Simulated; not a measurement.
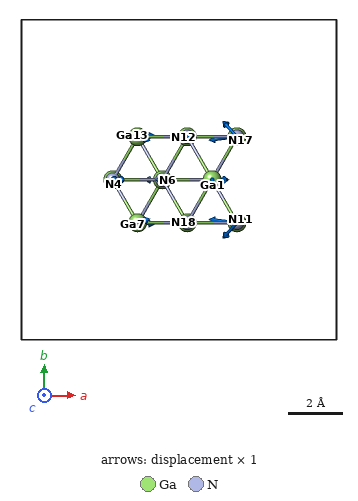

A relaxation of a wire of composition GaN. The starting structure is drawn; blue arrows show the displacements (the part carried along by the change of the cell is left out), at their true length.

A ball-and-stick model of the cell of the calculation, with the vacuum cut short, seen along the c axis.

Case: wire along [1 1 1], 18 atoms a period.

Computed with DFT PBE, scalar-relativistic, plane waves, PAW. Settings: plane-wave cutoff 420 eV; k-point mesh 1 × 1 × 4; occupations gaussian; smearing width 0.05 eV; collinear spin; cell relaxed at fixed a, b, alpha, beta, gamma; force threshold 0.02 eV/Å; at most 45 steps.

> What did the optimiser do to the structure, and how much energy did it gain?

The energy falls by 6.974 eV per cell of the calculation in 15 accepted moves (20 points after the start). Largest force component: 2.4 eV/Å at the start, 0.0059 eV/Å at the end. The line search rejected the trial steps at points 12, 14, 16 of the run, counted from 0. At 2 points the geometry stayed and the basis and grid were re-selected for the new cell (energy shift of 23.7 meV per cell of the calculation at most each time). The largest moves relative to the centre of the atoms, 1.08 Å, are those of Ga atoms. By element the largest moves are Ga 1.08 Å, N 1.00 Å. Along the periodic axis the drawn cell goes c 7.878 → 8.146 Å (+3.4 %). Some distances before and after: Ga–N 3.771 → 2.029 Å, Ga–N 1.970 → 3.469 Å, Ga–N 1.970 → 2.302 Å, Ga–N 1.970 → 1.780 Å. New near contacts form, among them: Ga–N (3.77 → 2.03 Å). Near contacts open, among them: Ga–N (1.97 → 3.47 Å). Among the angles between lasting bonds that change: N–Ga–N 109.5° → 150.6°, N–Ga–N 109.5° → 139.6°, Ga–N–Ga 109.5° → 130.1°. The program noted that the starting moments weren't kept. The run may lie on a higher electronic state than the lowest, so the end point isn't shown to be the ground-state structure. Cost: 9.2 min on 4 threads of Intel(R) Xeon(R) 6975P-C (Granite Rapids), with other jobs on the host, peak memory 3.4 GiB.
